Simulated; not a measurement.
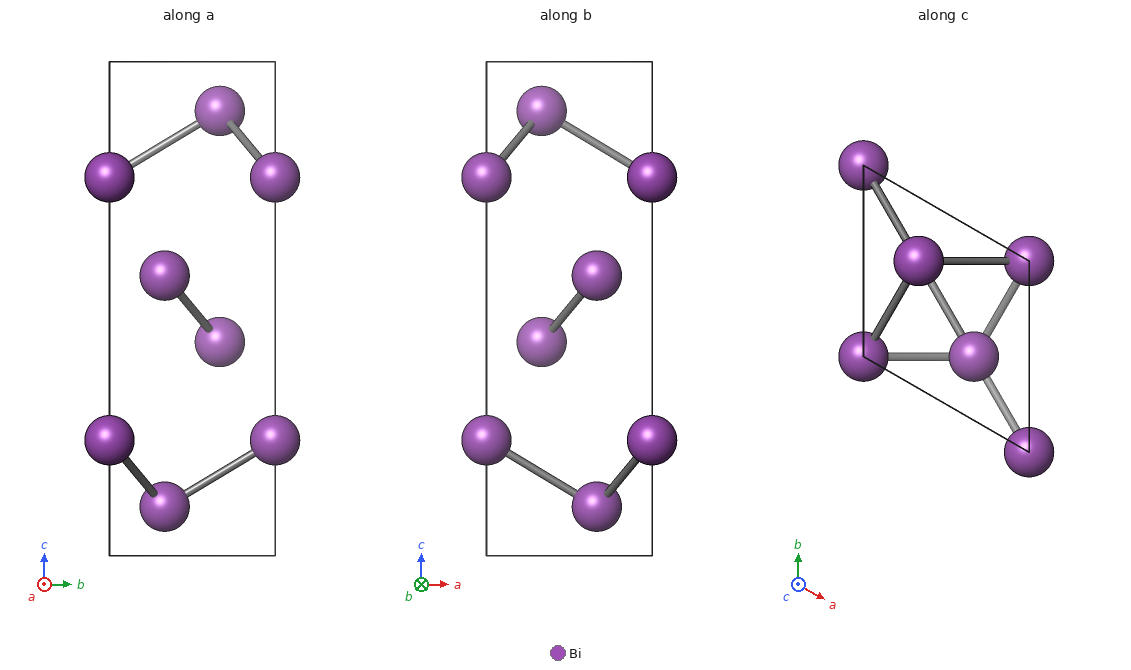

A ball-and-stick picture of a crystal structure, seen along the a axis, along the b axis and along the c axis. The outline marks the conventional unit cell.

The composition is Bi.

Question: Which prototype does it follow?

Answer: Α-arsenic (A7) type.

Question: What is Bi bonded to?

Answer: Each Bi has three Bi in a trigonal pyramidal arrangement.

Question: Does the bonding give isolated units, chains, sheets or a framework?

Answer: The contacts within bonding distance build Bi layers parallel to (001).

The model was built from a measured structure from the Crystallography Open Database. The cell was then strained or its atoms displaced on purpose. The program was used for an electronic-structure calculation on it.

Cost: the run behind this (2 atoms in its input) took 9.3 s (wall time) on one thread (processor not recorded). The program was a development build.
